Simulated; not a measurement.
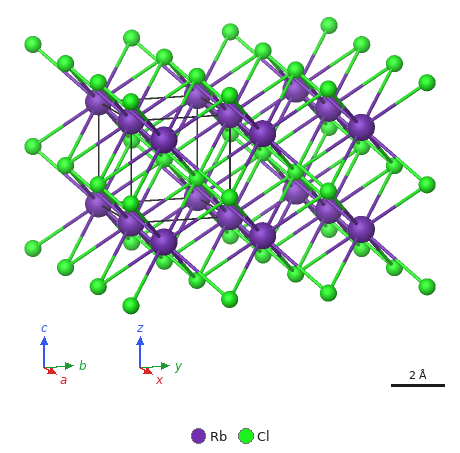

A scan of crystalline RbCl (Pm-3m): the cell is strained equally along x and y and separately along z, with the atoms kept at their fractional coordinates. x, y and z are the Cartesian axes of the input. The picture shows the reference cell. The picture is a ball-and-stick view of the cell of the calculation, repeated 2 × 2 × 1 with one cell outlined, seen slightly off an axis.

Level of theory: DFT PBE, scalar-relativistic, plane waves, PAW. Set-up: plane-wave cutoff 420 eV; k-point mesh 6 × 6 × 6; occupations gaussian; smearing width 0.05 eV; no spin polarisation. Energies (free energies at the smearing named) are counted from the cell as listed in its source, which wasn't relaxed.

The input:
```yaml
crystal:
  lattice:
    - [3.93597051, 0.0, 0.0]
    - [0.0, 3.93597051, 0.0]
    - [0.0, 0.0, 3.93597051]
  atoms:
    - { symbol: Rb, position: [0.0, 0.0, 0.0] }
    - { symbol: Cl, position: [0.5, 0.5, 0.5] }
basis:
  ecutwfc: 420
kpoints:
  mp_grid: { grid: [6, 6, 6] }
hamiltonian:
  xc: pbe
scf:
  occupations: { method: gaussian, width: 0.05 }
output:
  forces: true
  stress: true
  eigenvalues: true
```

What energies does the calculation give on a grid with rows −0.050, −0.025, 0.000, 0.025, 0.050 and columns −0.050, −0.025, 0.000, 0.025, 0.050 (strain along x and y; strain along z)?

Answer. Rows: strain along x and y; columns: strain along z; values in meV/atom.

|  | −0.050 | −0.025 | 0.000 | 0.025 | 0.050 |
| --- | --- | --- | --- | --- | --- |
| −0.050 | 79.5 | 59.3 | 46.1 | 39.2 | 38.0 |
| −0.025 | 41.4 | 25.2 | 15.5 | 11.6 | 12.8 |
| 0.000 | 20.4 | 7.2 | 0.0 | −1.8 | 1.1 |
| 0.025 | 13.7 | 2.6 | −2.9 | −3.3 | 0.7 |
| 0.050 | 18.9 | 9.1 | 4.8 | 5.1 | 9.7 |

In pairs of (strain along x and y; strain along z): the lowest computed point lies at (0.025, 0.025) (−3.3 meV/atom), the highest at (−0.050, −0.050) (79.5 meV/atom). The valley is tilted: raising the in-plane strain is made harder by raising the strain along z (cross term 0.15 of the geometric mean of the two curvatures). Over the ranges scanned the energy rises more along the first axis, the in-plane strain. The pressure runs from −1.3 GPa at (0.050, 0.050) to 5.6 GPa at (−0.050, −0.050).

Time and hardware: 25 of the runs behind this (PBE single point; inputs of 2 atoms) took 0.67 to 1.5 s of wall time each (median 1.1 s), on one thread (processor not recorded). The program was a development build.
